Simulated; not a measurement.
# Li2ZrN2: one change and its effect

System: Li2ZrN2 (5 atoms in the cell).
Method of the first run: DFT PBEsol, scalar-relativistic, plane waves, PAW, no spin polarisation.

The structure derives from a Materials Project entry. Text and figures count atoms from 1; the logs count them from 0 in places.

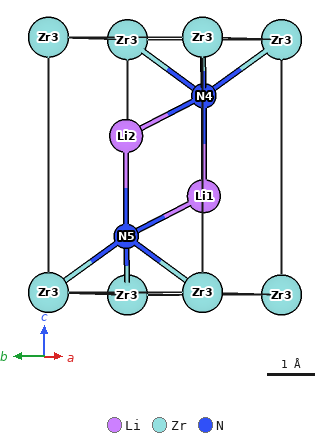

Figure 1. The input geometry (ball-and-stick view of the cell of the calculation, seen at an oblique angle; atoms are numbered from 1 in the order of the input).

### Input, the first run
```yaml
crystal:
  lattice:
    - [3.2783064705, 0.0, 0.0]
    - [-1.6391532353, 2.8390966849, 0.0]
    - [0.0, 0.0, 5.43381109]
  atoms:
    - { symbol: Li, position: [0.6666666667, 0.3333333333, 0.38357328] }
    - { symbol: Li, position: [0.3333333333, 0.6666666667, 0.61642672] }
    - { symbol: Zr, position: [0.0, 0.0, 0.0] }
    - { symbol: "N", position: [0.6666666667, 0.3333333333, 0.77689523] }
    - { symbol: "N", position: [0.3333333333, 0.6666666667, 0.22310477] }
basis:
  ecutwfc: 420
kpoints:
  mp_grid: { grid: [9, 9, 6] }
hamiltonian:
  xc: pbesol
scf:
  occupations: { method: gaussian, width: 0.05 }
output:
  forces: true
  stress: true
  eigenvalues: true
```

Launched with:
```bash
dft run input.yaml --threads 1 --pin off --max-ram 1228MiB --backend cpu --events-out ev --progress --plain --runs-dir out
```

Hardware: 1 thread of an x86-64 CPU, shared host.

### Output, shortened to warnings, some set-up lines, iterations and results (the first run)
```
Basis set: ecut = 420 eV, 1003 PW (Γ), exchange–correlation on 48×48×80 points (8 copies of the dense FFT grid, shifted against one another)
Symmetry: 12 space group operations
k-points: 62 of 486
Initial density: superposition of atomic densities (neutral atoms: chi_scale 0, normalization atom), corrected by the library's trained network
[...]
SCF iter   1: F=—  HF=-5297.756211 eV  |F-HF|=—  |Δ(HF+E_count)|=         —  Δρ=1.30e-2  dr2=1.00e-1  ethr=1.77e-3  ⟨swp⟩=5.8  Hψ=5311  notcnv=0
SCF iter   2: F=—  HF=-5297.734111 eV  |F-HF|=—  |Δ(HF+E_count)|=   2.21e-2  Δρ=2.55e-3  dr2=5.24e-3  ethr=3.58e-4  ⟨swp⟩=2.2  Hψ=2015  notcnv=0  defer=62
SCF iter   3: F=—  HF=-5297.732989 eV  |F-HF|=—  |Δ(HF+E_count)|=   1.12e-3  Δρ=7.63e-4  dr2=2.81e-4  ethr=1.87e-5  ⟨swp⟩=2.3  Hψ=1576  notcnv=0
SCF iter   4: F=—  HF=-5297.732943 eV  |F-HF|=—  |Δ(HF+E_count)|=   4.62e-5  Δρ=2.71e-4  dr2=4.16e-5  ethr=1.00e-6  ⟨swp⟩=2.1  Hψ=1544  notcnv=0
SCF iter   5: F=—  HF=-5297.732978 eV  |F-HF|=—  |Δ(HF+E_count)|=   3.53e-5  Δρ=7.11e-5  dr2=1.13e-6  ethr=1.48e-7  ⟨swp⟩=2.0  Hψ=1469  notcnv=0
SCF iter   6: F=-5297.732979 eV  HF=-5297.732979 eV  |F-HF|=8.13e-10  |Δ(HF+E_count)|=   3.87e-7  Δρ=7.91e-6  dr2=2.26e-8  ethr=3.57e-10  ⟨swp⟩=5.3  Hψ=4973  notcnv=0
SCF 1 converged in 6 iterations: F = -5297.732979 eV  dr2 = 2.26e-8
SCF converged after 6 iterations
Free energy (F): -5297.732979 eV
Harris-Foulkes:  -5297.732979 eV  (|F-HF|=8.13e-10)
Internal energy: -5297.732979 eV  (E = F + TS)
E sigma→0 (E₀):  -5297.732979 eV
Fermi energy:    10.342403 eV
--- Per-component energies (eV) ---
  E_band       = -237.507675
  E_kinetic    = 641.290395
  E_local      = -1318.415702  (includes V_loc(G=0)·N_el)
  E_nonlocal   = 103.170958
  E_hartree    = 426.051280
  E_xc         = -304.231044
  E_vxc        = -374.533984  (∫ρ·V_xc dr)
  E_paw        = -3182.588950  (= ΣΔE_a)
  E_vpaw       = -141.117969  (= ΣTr[D̂ρ^β])
  E_aug_tail   = 0.000231  (compensation charges beyond the density's cutoff)
  E_ewald      = -1663.232065
  E_core_change = 0.221918  (= ΣΔE_core)
  E_smearing   = -0.000000  (= −TS)
  E_closure    = -0.000000  (closes the sum)
  Σ components = -5297.732979   (vs F -5297.732979, Δ=0.00e0)
--- Forces (eV/Å), atoms counted from 1 ---
  atom   1  Li    -0.00000000     0.00000000    -0.04999639
  atom   2  Li     0.00000000    -0.00000000     0.04999639
  atom   3  Zr     0.00000000     0.00000000     0.00000000
  atom   4  N      0.00000000     0.00000000     0.15551495
  atom   5  N     -0.00000000    -0.00000000    -0.15551495
  max |Σ_I F_I| component: 5.25e-31 eV/Å
--- Stress (GPa, compression-positive) ---
       -3.114961      -0.000000       0.000000
       -0.000000      -3.114961       0.000000
       -0.000000       0.000000      -2.153740
  P = ⅓ Tr σ = -2.7946 GPa (-27.946 kbar)
```

For the second run the input was changed thus:
```diff
-  mp_grid: { grid: [9, 9, 6] }
+  mp_grid: { grid: [12, 12, 6] }
```

What does this change do to the results?

The free energy of the second run is 0.05 meV per atom lower, which measures how much it depends on this numerical setting. The gap on the mesh goes from 1.71 to 1.68 eV. The number of SCF iterations is the same. The irreducible k-points go from 62 to 100.

### Output, shortened to warnings, some set-up lines, iterations and results (the second run)
```
Basis set: ecut = 420 eV, 1003 PW (Γ), exchange–correlation on 48×48×80 points (8 copies of the dense FFT grid, shifted against one another)
Symmetry: 12 space group operations
k-points: 100 of 864
Initial density: superposition of atomic densities (neutral atoms: chi_scale 0, normalization atom), corrected by the library's trained network
[...]
SCF iter   1: F=—  HF=-5297.756497 eV  |F-HF|=—  |Δ(HF+E_count)|=         —  Δρ=1.30e-2  dr2=1.01e-1  ethr=1.77e-3  ⟨swp⟩=5.8  Hψ=8523  notcnv=0
SCF iter   2: F=—  HF=-5297.734374 eV  |F-HF|=—  |Δ(HF+E_count)|=   2.21e-2  Δρ=2.55e-3  dr2=5.24e-3  ethr=3.59e-4  ⟨swp⟩=2.2  Hψ=3275  notcnv=0  defer=99
SCF iter   3: F=—  HF=-5297.733249 eV  |F-HF|=—  |Δ(HF+E_count)|=   1.13e-3  Δρ=7.64e-4  dr2=2.81e-4  ethr=1.87e-5  ⟨swp⟩=2.3  Hψ=2497  notcnv=0
SCF iter   4: F=—  HF=-5297.733203 eV  |F-HF|=—  |Δ(HF+E_count)|=   4.60e-5  Δρ=2.72e-4  dr2=4.15e-5  ethr=1.00e-6  ⟨swp⟩=2.1  Hψ=2482  notcnv=0
SCF iter   5: F=—  HF=-5297.733235 eV  |F-HF|=—  |Δ(HF+E_count)|=   3.26e-5  Δρ=7.09e-5  dr2=1.11e-6  ethr=1.48e-7  ⟨swp⟩=2.0  Hψ=2371  notcnv=0
SCF iter   6: F=-5297.733236 eV  HF=-5297.733236 eV  |F-HF|=7.46e-11  |Δ(HF+E_count)|=   3.92e-7  Δρ=7.78e-6  dr2=2.13e-8  ethr=3.57e-10  ⟨swp⟩=5.3  Hψ=8020  notcnv=0
SCF 1 converged in 6 iterations: F = -5297.733236 eV  dr2 = 2.13e-8
SCF converged after 6 iterations
Free energy (F): -5297.733236 eV
Harris-Foulkes:  -5297.733236 eV  (|F-HF|=7.46e-11)
Internal energy: -5297.733236 eV  (E = F + TS)
E sigma→0 (E₀):  -5297.733236 eV
Fermi energy:    10.325352 eV
--- Per-component energies (eV) ---
  E_band       = -237.508884
  E_kinetic    = 641.288659
  E_local      = -1318.414129  (includes V_loc(G=0)·N_el)
  E_nonlocal   = 103.171579
  E_hartree    = 426.050135
  E_xc         = -304.230917
  E_vxc        = -374.533832  (∫ρ·V_xc dr)
  E_paw        = -3182.588646  (= ΣΔE_a)
  E_vpaw       = -141.117718  (= ΣTr[D̂ρ^β])
  E_aug_tail   = 0.000231  (compensation charges beyond the density's cutoff)
  E_ewald      = -1663.232065
  E_core_change = 0.221918  (= ΣΔE_core)
  E_smearing   = -0.000000  (= −TS)
  E_closure    = 0.000000  (closes the sum)
  Σ components = -5297.733236   (vs F -5297.733236, Δ=0.00e0)
--- Forces (eV/Å), atoms counted from 1 ---
  atom   1  Li     0.00000000     0.00000000    -0.04991785
  atom   2  Li    -0.00000000    -0.00000000     0.04991785
  atom   3  Zr    -0.00000000    -0.00000000     0.00000000
  atom   4  N      0.00000000     0.00000000     0.15494776
  atom   5  N      0.00000000    -0.00000000    -0.15494776
  max |Σ_I F_I| component: 5.24e-31 eV/Å
--- Stress (GPa, compression-positive) ---
       -3.119976      -0.000000      -0.000000
       -0.000000      -3.119976       0.000000
       -0.000000       0.000000      -2.147761
  P = ⅓ Tr σ = -2.7959 GPa (-27.959 kbar)
```

### The two runs side by side

| quantity | the first run | the second run |
| --- | --- | --- |
| outcome | converged | converged |
| free energy per atom (eV) | −1059.5466 | −1059.5466 |
| gap on the mesh (eV) | 1.71 | 1.68 |
| pressure (GPa) | −2.79 | −2.80 |
| largest force (eV/Å) | 0.156 | 0.155 |
| SCF iterations | 6 | 6 |
| irreducible k-points | 62 | 100 |
| plane waves at Γ | 1003 | 1003 |
| wall time (shared host) | 1.6 s | 2.5 s |
